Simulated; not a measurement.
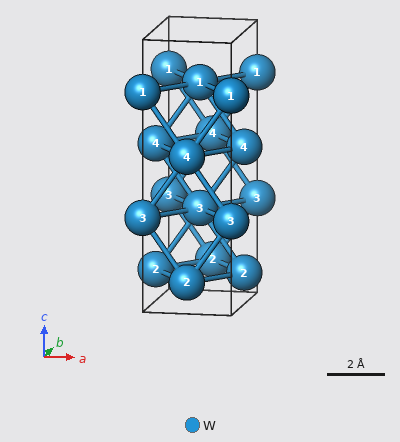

Fig. 1: The input geometry (ball-and-stick view of the cell 2 times as large as that of the calculation, set on its symmetry axes, seen slightly off an axis; atoms are numbered from 1 in the order of the input). Near neighbours in the crystal (not all of them lie inside the picture): W has 6 W at 2.76 Å; W has 8 W at 2.76 Å.

**Single-point calculation of W**

- system: W (4 atoms in the cell)
- method: DFT PBE, scalar-relativistic, plane waves, PAW, no spin polarisation

The structure derives from an entry of the Crystallography Open Database. It belongs to a series of runs on one base structure; here: the crystal opened by +0.75 A across the cut. Figures and captions count atoms from 1; the log counts them from 0 in places.

Input:
```yaml
crystal:
  lattice:
    - [-1.5917793224, 1.5917793224, -1.5917793224]
    - [-1.5917793224, -1.5917793224, 1.5917793224]
    - [0.0, 6.8974473756, 6.8974473756]
  atoms:
    - { symbol: W, position: [0.0, 0.0, 0.8077231076] }
    - { symbol: W, position: [0.5, 0.5, 0.1153890154] }
    - { symbol: W, position: [0.0, 0.0, 0.3461670461] }
    - { symbol: W, position: [0.5, 0.5, 0.5769450768] }
basis:
  ecutwfc: 420
kpoints:
  mp_grid: { grid: [22, 22, 7] }
hamiltonian:
  xc: pbe
scf:
  occupations: { method: gaussian, width: 0.15 }
output:
  forces: true
  stress: true
  eigenvalues: true
  write_density: true
  write_potential: true
  elf: true
  volumetric_format: npy
```

Command:
```bash
dft run input.yaml --threads 2 --pin off --max-ram 5120MiB --backend cpu --events-out ev --progress --plain --runs-dir out
```

The program's output:
```
Engine: dft, x86_64-unknown-linux-gnu
Pseudopotentials: kind: paw
Pseudopotential: W, paw, valence charge 14, recommended cutoff 420 eV (normal), W.paw
Functional definition: PBE
  parameter kappa = 0.804
  parameter beta = 0.06672455060314922
  exchange = pbe_x(kappa = kappa, mu = beta*pi^2/3)
  correlation = pbe_c(beta = beta)
Crystal: 4 atoms, lattice volume = 69.906 Å³
Basis set: ecut = 420 eV, 1375 PW (Γ), exchange–correlation on 40×40×144 points (8 copies of the dense FFT grid, shifted against one another)
Bands: 34, of which v1, the nominal top of the filled ones, is band 28 counted from 1 (27 counted from 0)
Symmetry: 8 space group operations
Space group: Cmme (ITA 67), of the structure as read, at distance tolerance 4.1e-5 Å
k-points: 532 of 3388
Non-local potential: W, projectors of the file, l = 0: 3, l = 1: 2, l = 2: 2, l = 3: 1
PAW form: soft (Blöchl's): semilocal exchange-correlation on the pseudo side does not see the compensation charge
PAW one-centre angular grid: W, 590 points (default); XC on 64 Gauss nodes
Initial density: superposition of atomic densities (neutral atoms: chi_scale 0, normalization atom), corrected by the library's trained network
Initial wavefunctions: pseudopotential atomic-orbital guess
Functional: x = pbe(κ = 0.804, μ = 0.2195149727645171), c = pbe(β = 0.06672455060314922)
SCF iter   1: F=—  HF=-41538.145644 eV  |F-HF|=—  |Δ(HF+E_count)|=         —  Δρ=4.06e-3  dr2=3.59e-2  ethr=1.77e-3  ⟨swp⟩=4.6  Hψ=69339  notcnv=0
preconditioner: auto → Kerker (q_TF=auto, 2.629 Å⁻¹)  [metal: Δε(μ)=0.004 eV  Ē_g=4.858 eV  σ=0.150 eV  W_gap=0.02  n_scr=20 (ndim 8)  ℏωp=21.8 eV  f_vac=0.000  D(μ)=2.03/eV (n_scr^D=6)]
SCF iter   2: F=—  HF=-41538.143948 eV  |F-HF|=—  |Δ(HF+E_count)|=   1.70e-3  Δρ=2.30e-3  dr2=1.19e-2  ethr=6.41e-5  ⟨swp⟩=1.0  Hψ=22386  notcnv=0
SCF iter   3: F=—  HF=-41538.143338 eV  |F-HF|=—  |Δ(HF+E_count)|=   6.09e-4  Δρ=2.91e-4  dr2=7.55e-5  ethr=2.12e-5  ⟨swp⟩=1.8  Hψ=18892  notcnv=0
SCF iter   4: F=—  HF=-41538.143317 eV  |F-HF|=—  |Δ(HF+E_count)|=   2.12e-5  Δρ=6.37e-5  dr2=2.00e-5  ethr=1.35e-7  ⟨swp⟩=2.0  Hψ=24286  notcnv=0
SCF iter   5: F=—  HF=-41538.143315 eV  |F-HF|=—  |Δ(HF+E_count)|=   1.53e-6  Δρ=2.08e-5  dr2=1.14e-6  ethr=3.58e-8  ⟨swp⟩=1.8  Hψ=18349  notcnv=0
SCF iter   6: F=-41538.143315 eV  HF=-41538.143315 eV  |F-HF|=7.83e-8  |Δ(HF+E_count)|=   1.45e-7  Δρ=4.62e-6  dr2=8.77e-8  ethr=1.79e-10  ⟨swp⟩=12.2  Hψ=124163  notcnv=0
SCF 1 converged in 6 iterations: F = -41538.143315 eV  dr2 = 8.77e-8
  greatest PAW one-centre occupation: 1.000 electrons in one spin orbital (limit 2), on the W atom at site 1 (counted from 0), in its partial waves of l = 0
SCF converged after 6 iterations
Free energy (F): -41538.143315 eV
Harris-Foulkes:  -41538.143315 eV  (|F-HF|=7.83e-8)
Internal energy: -41538.120436 eV  (E = F + TS)
E sigma→0 (E₀):  -41538.131876 eV
Entropy (-TS):   -0.022879 eV (-5.720 meV/atom)
Fermi energy:    20.164068 eV
--- Per-component energies (eV) ---
  E_band       = -457.086940
  E_kinetic    = 1789.355133
  E_local      = -3017.672181  (includes V_loc(G=0)·N_el)
  E_nonlocal   = 1.861977
  E_hartree    = 1108.998381
  E_xc         = -1063.534019
  E_vxc        = -949.569979  (∫ρ·V_xc dr)
  E_paw        = -34249.208427  (= ΣΔE_a)
  E_vpaw       = -499.050150  (= ΣTr[D̂ρ^β])
  E_aug_tail   = -0.000244  (compensation charges beyond the density's cutoff)
  E_ewald      = -6107.921056
  E_smearing   = -0.022879  (= −TS)
  E_closure    = 0.000000  (closes the sum)
  Σ components = -41538.143315   (vs F -41538.143315, Δ=0.00e0)
--- Forces (eV/Å), atoms counted from 1 ---
  atom   1  W      0.00000000     1.14081006     1.14081006
  atom   2  W      0.00000000    -1.14081006    -1.14081006
  atom   3  W      0.00000000    -0.21946698    -0.21946698
  atom   4  W      0.00000000     0.21946698     0.21946698
  max |Σ_I F_I| component: 2.22e-16 eV/Å
--- Stress (GPa, compression-positive) ---
       -8.134398       0.000000      -0.000000
        0.000000     -12.369143      -4.773121
       -0.000000      -4.773121     -12.369143
  P = ⅓ Tr σ = -10.9576 GPa (-109.576 kbar)
--- Band table (eV; the first three rows and the last of 532) ---
  k-point 0: bands = ["-53.9871", "-53.9772", "-53.9072", "-53.8512", "-18.7125", "-18.4186", "-18.1008", "-17.9425", "-17.8336", "-17.7200", "-17.6958", "-17.6174", "-17.6011", "-17.5980", "-17.5937", "-17.5926", "11.0216", "12.8654", "13.4402", "14.2022", "16.8808", "17.5103", "17.5570", "18.1411", "18.7338", "18.8067", "18.9171", "19.4406", "20.2950", "21.1895", "21.7825", "21.9801", "22.2353", "22.2607"]
  k-point 1: bands = ["-53.9867", "-53.9776", "-53.9071", "-53.8512", "-18.7079", "-18.4314", "-18.0889", "-17.9419", "-17.8353", "-17.7182", "-17.6994", "-17.6181", "-17.6011", "-17.5981", "-17.5936", "-17.5926", "11.0577", "12.6703", "13.6097", "14.1999", "16.8861", "17.5339", "17.5523", "18.1723", "18.7631", "18.7930", "18.9114", "19.4603", "20.1534", "21.0964", "21.7929", "21.9868", "22.2493", "22.2614"]
  k-point 2: bands = ["-53.9857", "-53.9788", "-53.9068", "-53.8513", "-18.6965", "-18.4592", "-18.0638", "-17.9407", "-17.8389", "-17.7143", "-17.7081", "-17.6197", "-17.6011", "-17.5981", "-17.5936", "-17.5927", "11.1540", "12.3580", "13.8532", "14.1897", "16.8988", "17.4864", "17.6601", "18.2413", "18.7581", "18.8480", "18.9001", "19.5089", "19.8201", "20.9127", "21.8183", "21.9882", "22.2320", "22.3065"]
  k-point 531: bands = ["-53.8708", "-53.8692", "-53.7966", "-53.7533", "-18.7743", "-18.6802", "-18.5564", "-18.4835", "-18.3906", "-18.3634", "-18.2760", "-18.2350", "-18.1244", "-18.0235", "-17.9299", "-17.6789", "14.5344", "14.8163", "14.9633", "15.3681", "15.5421", "15.8672", "17.3033", "18.4093", "18.5504", "19.7221", "20.3674", "21.3731", "21.5627", "22.0652", "22.9737", "23.3436", "23.3671", "25.2331"]
```

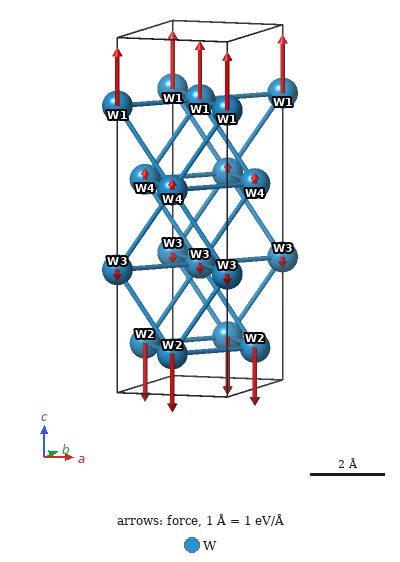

Fig. 2: Forces on the atoms as red arrows (ball-and-stick view of the cell 2 times as large as that of the calculation, set on its symmetry axes, seen slightly off an axis; atoms are numbered from 1 in the order of the input). The largest act on W1, W2 (1.61 eV/Å). The geometry is not a stationary point of this energy.

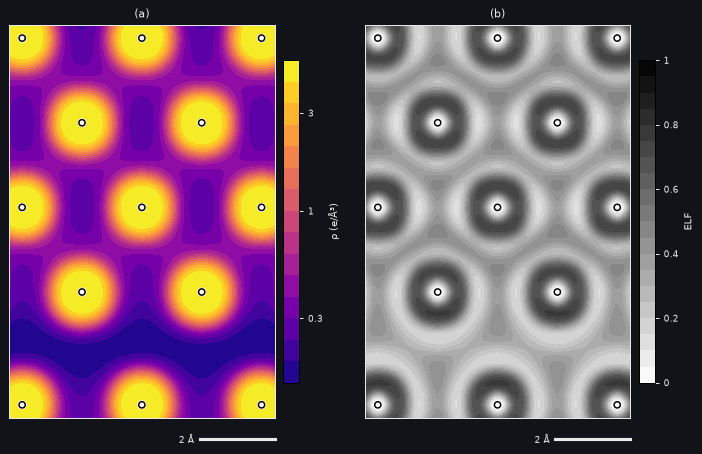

Fig. 3: (a) valence charge density (pseudo); (b) ELF on the (010) plane of the conventional cell. Circles mark the nuclei in the plane (W). Atoms in the plane: W. Away from the nuclei the density in this plane falls to 0.15 e/Å³ at its lowest. The strong features right at W lie inside the PAW spheres (semicore, d or f shells) and say nothing about bonding. In a PAW calculation such maps are meaningful between the atoms, not at the nuclei.

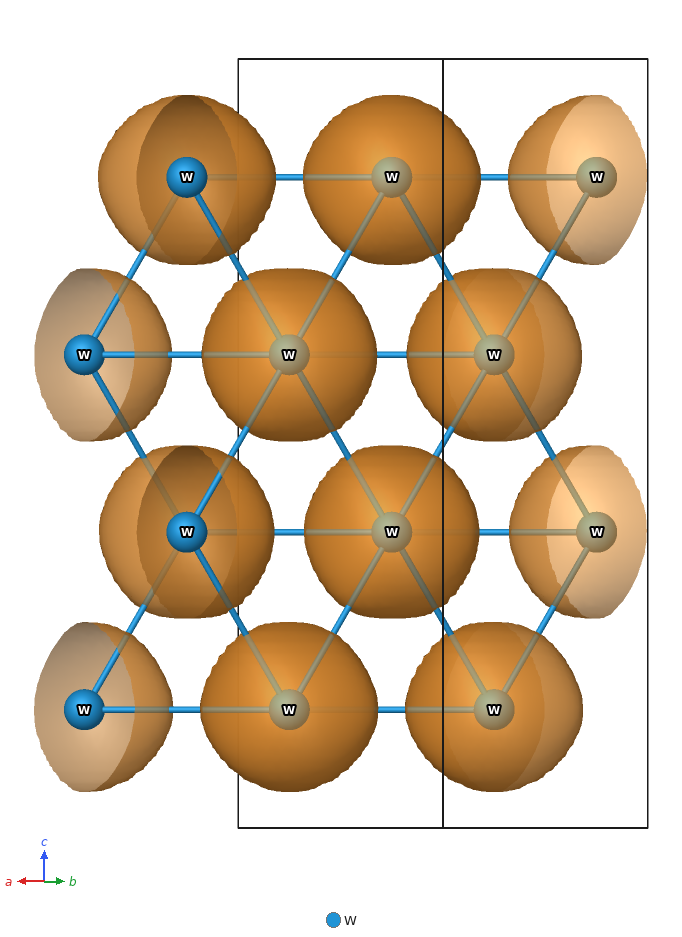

Fig. 4: Isosurface of the valence electron density at 0.5 e/Å³ (orange), seen along [110]. Sticks mark near contacts. The outline is the cell set on symmetry axes. At this value the density breaks into separate islands; it holds about 75 % of the electrons treated as valence (semicore included). It is pinched off along the W–W (2.76 Å) contacts. On the grid the lowest density along these lines, outside the cores, is 0.4 e/Å³ (W–W, 2.76 Å).

Results in brief:

```tsv
quantity	value
outcome	converged
space group (tolerance 0.01 Å)	Cmme (67)
electrons treated	56
free energy	−41538.1433 eV
Fermi energy	20.164 eV
gap on the k-point mesh	none (metallic)
pressure	−10.96 GPa
largest force (length of the vector)	1.613 eV/Å
hardware	2 threads of AMD EPYC (Zen 2), 12 GiB of memory available, shared host
wall time	27 s (CPU time 53 s)
peak memory	1 GiB
```

Spin–orbit coupling is left out, which matters for W. The cell is under a tension of 11.0 GPa at this level, so it is not at its volume of zero pressure.
